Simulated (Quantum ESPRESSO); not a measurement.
# Geometry relaxation of AlAs (part 2 of 2)

Continued. System: AlAs (I-4m2, 2 atoms in the cell). Method: Kohn-Sham DFT of a periodic cell, PBE, SSSP 1.3 efficiency PBE, no spin polarisation (Quantum ESPRESSO 7.5); cutoff 748.31 eV, 8×8×8 k-mesh, fermi-dirac of 0.05 eV. The structure derives from an entry of the Crystallography Open Database.

Geometry of the input (Å; fractional positions):
```
0.0000  2.8304  2.8304
2.7738  0.0000  2.8304
2.7738  2.8304  0.0000
As 0.7500  0.7500  0.7500
Al 0.0000  0.0000  0.0000
```

**Output, continued**
```
    -5.4439  -0.5919   4.1497   4.3135   7.2753   9.6741   9.8534  12.9171
    16.4223

          k = 0.1804 0.0000 0.0000 (  2049 PWs)   bands (ev):

    -6.6957   3.7504   4.5100   4.5100   8.6691   8.7375  10.2423  10.2423
    12.6997

          k = 0.2706 0.0884-0.0884 (  2052 PWs)   bands (ev):

    -6.3457   2.1804   4.1037   4.2189   8.4169   9.3051  10.8313  10.8323
    12.8364

          k = 0.3608 0.1768-0.1768 (  2066 PWs)   bands (ev):

    -5.8056   0.5547   3.7852   3.8653   8.1294   9.7701  10.7100  11.2727
    14.3950

          k =-0.2706-0.4419 0.4419 (  2061 PWs)   bands (ev):

    -5.3756  -0.4015   3.4198   3.8690   7.9824   9.6742  10.3442  12.9073
    14.6416

          k =-0.1804-0.3536 0.3536 (  2066 PWs)   bands (ev):

    -5.4916  -0.1698   3.2743   4.1057   8.1050   9.7793  10.1680  13.2154
    14.3639

          k =-0.0902-0.2652 0.2652 (  2065 PWs)   bands (ev):

    -6.0160   1.0738   3.4343   4.4956   8.4455  10.0570  10.1269  11.6826
    12.7027

          k = 0.0000-0.1768 0.1768 (  2061 PWs)   bands (ev):

    -6.5064   2.6161   4.0433   4.8461   8.6182   9.6396   9.8035  10.8759
    12.4842

          k = 0.3608 0.0000 0.0000 (  2052 PWs)   bands (ev):

    -6.0937   1.9066   3.6271   3.6271   7.5868   8.8855  12.0189  12.0189
    12.7899

          k = 0.4510 0.0884-0.0884 (  2064 PWs)   bands (ev):

    -5.6332   0.8418   3.0439   3.3418   7.5137   8.7863  11.8866  12.4097
    14.9763

          k =-0.1804-0.5303 0.5303 (  2069 PWs)   bands (ev):

    -5.1859  -0.0230   2.3198   3.3331   7.5415  10.1655  11.6021  12.0245
    15.6613

          k =-0.0902-0.4419 0.4419 (  2064 PWs)   bands (ev):

    -5.1363  -0.1013   1.9193   3.6005   7.8253  11.0822  11.6035  12.6186
    13.8220

          k = 0.0000-0.3536 0.3536 (  2069 PWs)   bands (ev):

    -5.5370   0.4993   2.2015   4.0637   8.3981  10.9751  11.0331  11.5672
    12.7385

          k = 0.5412-0.0000 0.0000 (  2056 PWs)   bands (ev):

    -5.2881   0.3605   2.9868   2.9868   6.7324   7.6619  14.0697  14.0697
    15.2768

          k =-0.0902-0.6187 0.6187 (  2068 PWs)   bands (ev):

    -4.9491  -0.1170   2.3274   2.9133   6.8376   8.0495  14.0547  14.1952
    16.2672

          k = 0.0000-0.5303 0.5303 (  2067 PWs)   bands (ev):

    -4.8825  -0.1100   1.5763   3.1374   7.1879   9.9233  13.3380  13.5892
    14.0313

          k =-0.7215 0.0000 0.0000 (  2044 PWs)   bands (ev):

    -4.8311  -0.3433   2.7612   2.7612   6.3904   7.2202  15.5885  15.5885
    17.1944

          k = 0.0000 0.1768 0.0000 (  2065 PWs)   bands (ev):

    -6.7033   3.6743   4.5443   4.6152   8.6844   8.7643  10.1517  10.2902
    12.3749

          k = 0.0902 0.2652-0.0884 (  2058 PWs)   bands (ev):

    -6.3598   2.1649   4.1622   4.2347   8.4910   9.3194  10.6991  10.8809
    12.6656

          k = 0.1804 0.3536-0.1768 (  2063 PWs)   bands (ev):

    -5.8221   0.5628   3.6902   3.9856   8.2127   9.6195  10.8241  11.4031
    14.3412

          k =-0.4510-0.2652 0.4419 (  2062 PWs)   bands (ev):

    -5.3845  -0.3999   3.2989   4.0000   8.0816   9.5117  10.4719  13.0595
    14.6910

          k =-0.3608-0.1768 0.3536 (  2067 PWs)   bands (ev):

    -5.4861  -0.1882   3.1558   4.2365   8.1923   9.6731  10.2749  13.1124
    14.3162

          k =-0.2706-0.0884 0.2652 (  2060 PWs)   bands (ev):

    -6.0057   1.0473   3.3350   4.6096   8.5005   9.9899  10.1819  11.6110
    12.7533

          k =-0.1804 0.0000 0.1768 (  2061 PWs)   bands (ev):

    -6.4996   2.6042   3.9571   4.9303   8.6525   9.5292   9.8108  10.9025
    12.6274

          k = 0.3608 0.1768 0.0000 (  2058 PWs)   bands (ev):

    -5.9366   1.2850   3.0159   4.0890   8.6062   9.4037  10.4161  11.7478
    13.3912

          k =-0.2706-0.4419 0.6187 (  2071 PWs)   bands (ev):

    -5.4248   0.2301   2.4464   3.7074   8.7029   9.5758  10.7976  12.0759
    14.6481

          k =-0.1804-0.3536 0.5303 (  2069 PWs)   bands (ev):

    -5.1687  -0.2635   2.3433   3.4839   8.7235   9.2904  11.8921  12.7565
    13.5260

          k =-0.0902-0.2652 0.4419 (  2064 PWs)   bands (ev):

    -5.4467   0.2435   2.5314   3.6362   8.7822   9.4750  10.9679  12.0952
    14.5609

          k = 0.0000-0.1768 0.3536 (  2063 PWs)   bands (ev):

    -5.9605   1.2810   3.1308   4.0306   8.7151   9.4224  10.3232  11.7775
    13.3603

          k =-0.1804-0.5303 0.7071 (  2068 PWs)   bands (ev):

    -5.2116   0.2512   2.3881   2.9638   7.7770   8.6843  11.6434  14.0464
    15.3998

          k =-0.0902-0.4419 0.6187 (  2071 PWs)   bands (ev):

    -4.9335  -0.0638   1.7878   2.7713   8.1713  10.0870  11.1981  13.3638
    14.3961

          k = 0.0000-0.3536 0.5303 (  2069 PWs)   bands (ev):

    -5.0529   0.0432   1.6955   3.0793   8.6363  10.3983  11.2247  12.7767
    13.8788

          k =-0.7215 0.1768-0.0000 (  2066 PWs)   bands (ev):

    -4.8242  -0.2045   2.2491   2.4178   7.4461   8.3366  13.3178  14.0915
    15.8876

          k = 0.0000 0.3536 0.0000 (  2057 PWs)   bands (ev):

    -6.1215   1.8114   3.7130   3.7512   7.6859   8.8868  11.8704  12.1492
    12.5770

          k = 0.0902 0.4419-0.0884 (  2061 PWs)   bands (ev):

    -5.6697   0.7780   3.0763   3.4638   7.6127   8.9039  11.7761  12.5083
    14.8394

          k =-0.5412-0.1768 0.5303 (  2068 PWs)   bands (ev):

    -5.2167  -0.0531   2.2640   3.4673   7.6639  10.3575  11.5134  12.1598
    15.5200

          k =-0.4510-0.0884 0.4419 (  2067 PWs)   bands (ev):

    -5.1429  -0.1367   1.8253   3.7402   7.9802  11.0000  11.6992  12.7534
    13.7993

          k =-0.3608 0.0000 0.3536 (  2069 PWs)   bands (ev):

    -5.5263   0.4563   2.1012   4.1975   8.5604  10.8253  11.1175  11.4658
    12.7977

          k = 0.1804 0.3536 0.0000 (  2055 PWs)   bands (ev):

    -5.9565   1.2531   3.0653   4.1007   8.7461   9.5311  10.4403  11.5740
    13.3151

          k =-0.4510-0.2652 0.6187 (  2062 PWs)   bands (ev):

    -5.4454   0.2157   2.4524   3.7037   8.8790   9.6866  11.0253  11.9121
    14.4567

          k =-0.3608-0.1768 0.5303 (  2056 PWs)   bands (ev):

    -5.1794  -0.2779   2.2882   3.5191   8.8989   9.4437  11.7415  12.9059
    13.7124

          k =-0.1804-0.3536 0.7071 (  2074 PWs)   bands (ev):

    -5.0454   0.0244   1.6045   3.1939   8.7558  10.2645  11.0332  13.0353
    13.9187

          k =-0.0902-0.2652 0.6187 (  2076 PWs)   bands (ev):

    -4.9564  -0.1126   1.8015   2.8515   8.2972  10.2490  11.0934  13.1467
    14.4781

          k = 0.0000-0.1768 0.5303 (  2067 PWs)   bands (ev):

    -5.2525   0.1827   2.5168   2.9859   7.8926   8.8447  11.4886  14.1799
    15.2695

          k =-0.7215 0.3536 0.0000 (  2086 PWs)   bands (ev):

    -4.8309  -0.0658   1.8205   2.1758   9.3322  10.7203  10.7897  11.1092
    15.9905

          k =-0.0000 0.5303 0.0000 (  2070 PWs)   bands (ev):

    -5.3405   0.2379   3.1093   3.1256   6.8303   7.7954  13.8838  14.2928
    15.0929

          k =-0.6313-0.0884 0.6187 (  2074 PWs)   bands (ev):

    -5.0031  -0.2319   2.4092   3.0515   6.9589   8.2480  13.9056  14.3795
    16.1123

          k =-0.5412 0.0000 0.5303 (  2081 PWs)   bands (ev):

    -4.9161  -0.1971   1.5733   3.2792   7.3356  10.1713  13.2619  13.6788
    13.9019

          k =-0.5412-0.1768 0.7071 (  2065 PWs)   bands (ev):

    -5.2540   0.1701   2.4685   3.0028   7.9422   8.8925  11.8520  13.8271
    15.2504

          k =-0.4510-0.0884 0.6187 (  2077 PWs)   bands (ev):

    -4.9669  -0.1245   1.7814   2.8263   8.3947  10.3590  11.4163  13.4859
    14.1683

          k =-0.3608 0.0000 0.5303 (  2069 PWs)   bands (ev):

    -5.0647   0.0016   1.6264   3.1467   8.8806  10.5756  11.3325  13.0772
    13.6339

          k =-0.7215 0.5303 0.0000 (  2082 PWs)   bands (ev):

    -4.8703  -0.3160   2.3646   2.5072   7.5736   8.5316  13.1312  13.8674
    16.0529

          k = 0.0000-0.7071 0.0000 (  2076 PWs)   bands (ev):

    -4.8956  -0.4759   2.8999   2.9019   6.4903   7.4101  15.4233  15.8030
    16.9840

          k = 0.1804-0.7071-0.0000 (  2060 PWs)   bands (ev):

    -4.8764  -0.3153   2.3358   2.4870   7.6295   8.5837  13.5708  14.2652
    15.6189

          k = 0.3608-0.7071 0.0000 (  2080 PWs)   bands (ev):

    -4.8569  -0.1025   1.8104   2.1715   9.5367  10.9817  11.0682  11.3184
    15.6449

     the Fermi energy is     5.7679 ev

!    total energy              =     -57.77093600 Ry
     estimated scf accuracy    <          2.3E-10 Ry
     smearing contrib. (-TS)   =      -0.00000000 Ry
     internal energy E=F+TS    =     -57.77093599 Ry

     The total energy is F=E-TS. E is the sum of the following terms:
     one-electron contribution =       4.11253569 Ry
     hartree contribution      =       1.58737918 Ry
     xc contribution           =     -11.85155301 Ry
     ewald contribution        =     -16.93588698 Ry
     one-center paw contrib.   =     -34.68341089 Ry

     convergence has been achieved in   8 iterations

     Forces acting on atoms (cartesian axes, Ry/au):

     atom    1 type  1   force =     0.00000000    0.00000000    0.00000000
     atom    2 type  2   force =     0.00000000    0.00000000   -0.00000000

     Total force =     0.000000     Total SCF correction =     0.000000

     Computing stress (Cartesian axis) and pressure

          total   stress  (Ry/bohr**3)                   (kbar)     P=       44.01
   0.00034580   0.00000000  -0.00000000           50.87        0.00       -0.00
   0.00000000   0.00027585   0.00000000            0.00       40.58        0.00
  -0.00000000   0.00000000   0.00027585           -0.00        0.00       40.58

     BFGS Geometry Optimization
     Energy error            =      9.9E-55 Ry
     Gradient error          =      5.8E-28 Ry/Bohr

     bfgs converged in   1 scf cycles and   0 bfgs steps
     (criteria: energy <  1.0E-05 Ry, force <  4.0E-04 Ry/Bohr)

     End of BFGS Geometry Optimization

     Final energy             =     -57.7709359966 Ry
Begin final coordinates

ATOMIC_POSITIONS (bohr)
As               7.8625608100        8.0230212347        8.0230212347
Al               0.0000000000        0.0000000000        0.0000000000
End final coordinates

=------------------------------------------------------------------------------=
   JOB DONE.
=------------------------------------------------------------------------------=
```

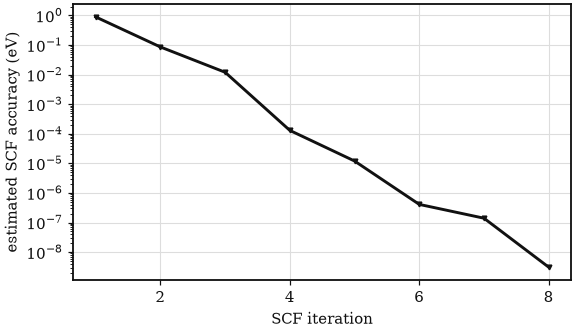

Figure 1. Convergence of the self-consistent field: estimated SCF accuracy against the iteration. The field takes 8 iterations in all.

**Key numbers**

- outcome: converged
- space group (tolerance 0.01 Å): I-4m2 (119)
- electrons treated: 8
- free energy: −786.0136 eV
- Fermi energy: 5.768 eV
- gap on the k-point mesh: 1.26 eV
- pressure: 4.40 GPa
- final volume: 44.44 Å³
- largest force (length of the vector): under 0.001 eV/Å
- wall time: 18 s
- peak memory: 0.22 GiB

Hardware: one thread of Arm Neoverse V2. The host was shared with other jobs.
